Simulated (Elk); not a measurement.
Take the following structure.

```xyz
8
Lattice="6.0720 0.0000 0.0000 0.0000 6.0720 0.0000 0.0000 0.0000 6.0720" Properties=species:S:1:pos:R:3 pbc="T T T"
Hg    0.0000    0.0000    0.0000
Se    1.5180    1.5180    1.5180
Hg    0.0000    3.0360    3.0360
Se    1.5180    4.5540    4.5540
Hg    3.0360    0.0000    3.0360
Se    4.5540    1.5180    4.5540
Hg    3.0360    3.0360    0.0000
Se    4.5540    4.5540    1.5180
```

### What does this file describe?

It has the composition HgSe. Its lattice is face-centred cubic, its space group F-43m (No. 216). The structure is of the kind named zinc blende (sphalerite type). The cell comprises 4 formula units: 4 Hg, 4 Se. About every Hg there are four Se in a tetrahedral arrangement at 2.63 Å. Se is surrounded by four Hg in a tetrahedral arrangement at 2.63 Å. The bonds build a three-dimensional framework.

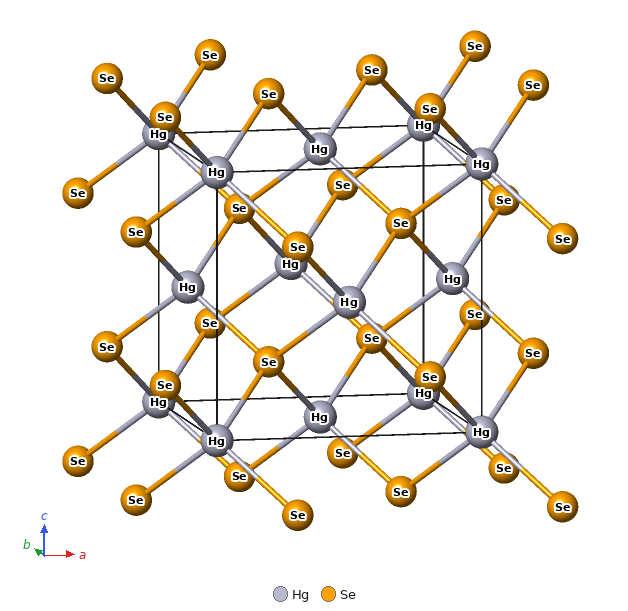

The crystal in a ball-and-stick representation, seen slightly off an axis. The conventional unit cell is outlined; an atom on or near a face, edge or corner is repeated at each equivalent position. Some atoms of the next cells are drawn as well. Colours: mercury light grey, selenium orange.

The initial geometry was a structure as deposited in the Crystallography Open Database. Earlier steps of the study, as a rule a relaxation of our own, may have changed the cell and positions, so they can lie some per cent off the listed ones. It was run through Elk as a DFT input.

Time and hardware: a run of the Elk calculation behind this (2 atoms in its input) took 2.9 min of wall time on one thread of Intel Xeon 6975P-C (Granite Rapids). The command was `OMP_NUM_THREADS=1 elk`. The host was shared, so the time is rough.
